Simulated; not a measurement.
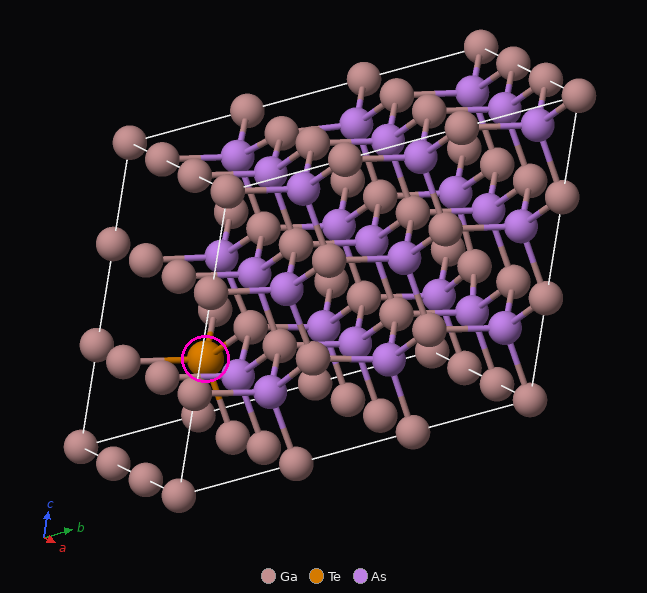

View slightly off an axis, drawn as a ball-and-stick model. The wireframe shows the simulation cell.

Contacts drawn as bonds: As–Ga up to 3.04 Å, Ga–Te up to 3.32 Å (cut-off distances).

The composition is Ga$_{27}$TeAs$_{26}$.

Give the coordination environment of As.

Four Ga in a tetrahedral arrangement.

Name the atom inside the ring and give its neighbours.

It is the only tellurium atom in the cell, bonded to four Ga in a tetrahedral arrangement.

What is the dimensionality of the bonded network?

The bonds build a three-dimensional framework.

Starting structure: a structure listed in the Materials Project, repeated into a supercell with a point defect put in. The atoms were relaxed in a fixed cell with DFT LDA, scalar-relativistic, plane waves, PAW.

The LDA relaxation behind this (54 atoms in its input) took 21 min on 8 threads of Intel Xeon at 2.5 GHz (Skylake/Cascade Lake), with a peak memory of 15 GiB. The host was shared, and the program was a development build.
